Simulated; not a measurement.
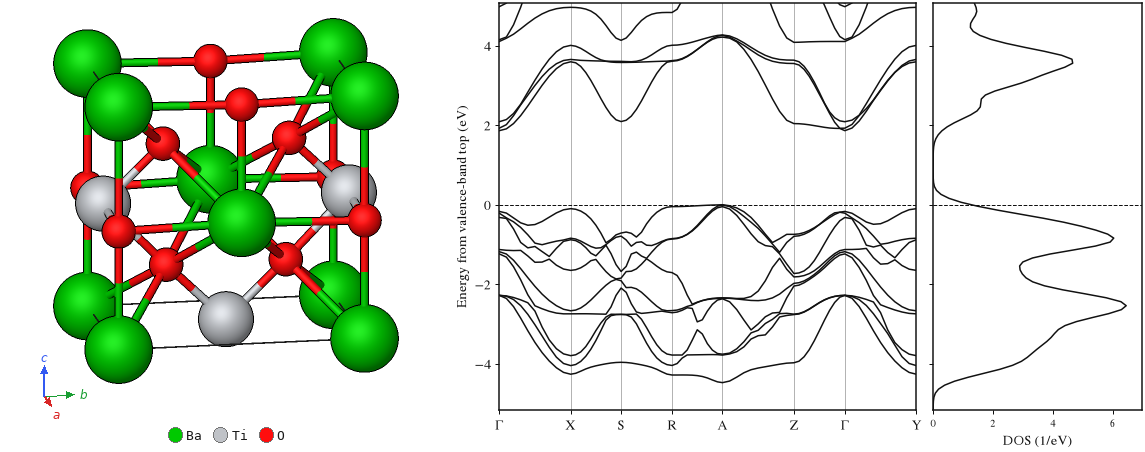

Band structure and density of states, beside the structure. Energies are counted from the top of the valence band. The path runs straight from each named point to the next. The DOS curve is built from the levels of the k mesh with Gaussians 0.55 eV wide, which also blur the band edges; ripples of that width can come from the mesh.

This input was run:

```yaml
crystal:
  lattice:
    - [3.9855, 0.0, 0.0]
    - [0.0, 2.8369, 2.84515]
    - [0.0, -2.8369, 2.84515]
  atoms:
    - { symbol: Ba, position: [0.0, 0.0, 0.0] }
    - { symbol: Ti, position: [0.5, 0.5124, 0.5124] }
    - { symbol: O, position: [0.5, 0.99184, 0.50524] }
    - { symbol: O, position: [0.5, 0.50524, 0.99184] }
    - { symbol: O, position: [0.0, 0.4874, 0.4874] }
kpoints:
  mp_grid: { grid: [7, 7, 7] }
  band_path:
    path:
      - [0.0, 0.0, 0.0]
      - [0.0, 0.4985522663, -0.4985522663]
      - [0.0, 0.0, -0.5]
      - [-0.5, 0.0, -0.5]
      - [-0.5, 0.4985522663, -0.4985522663]
      - [-0.5, 0.0, 0.0]
      - [0.0, 0.0, 0.0]
      - [0.0, -0.5, -0.5]
    npoints: 10
scf:
  occupations: { method: fermi_dirac, width: 0.05 }
hamiltonian:
  xc: pbesol
  pseudopotentials: { kind: all_electron, lapw: { basis_error: 0.002 } }
output:
  forces: true
  stress: true
  eigenvalues: true
```

System: BaTiO$_{3}$, space group Amm2 (No. 38), 5 atoms in the primitive cell.

Method: PBEsol, all-electron LAPW, no spin polarisation, no spin-orbit coupling, 7×7×7 k mesh.

> What does the band structure say about the gap?

The bands leave a gap. The gap along this path is 1.86 eV and indirect, from the valence-band top at A to the conduction-band bottom at Γ; the smallest direct gap is 2.03 eV, at Γ. At R the top valence band lies only 0.05 eV lower.

> What are the direct gaps at Y, Z and Γ?

The direct gaps are 3.70 eV at Y, 2.79 eV at Z and 2.03 eV at Γ.

> How much do the top valence band and the lowest conduction band disperse along the path?

The top valence band spans 1.0 eV and the lowest conduction band 2.4 eV.

LDA, GGA and most meta-GGA functionals understate gaps. The cell is at −4 GPa in this functional. In reduced coordinates of the cell that was run, X is (0, 0.499, −0.499), S is (0, 0, −0.5), R is (−0.5, 0, −0.5), A is (−0.5, 0.499, −0.499), Z is (−0.5, 0, 0) and Y is (0, −0.5, −0.5).

Time and hardware: a run of the PBEsol band structure behind this (5 atoms in its input) needed 41 s (wall time) on 4 threads of Intel Xeon Platinum 8375C (Ice Lake), with a peak memory of 0.77 GiB. Launch command: `dft run input.yaml --threads 4 --pin off --max-ram 12288MiB --backend cpu --events-out ev --progress --plain --runs-dir out`. The host was shared, so the time is rough. The program was a development build.
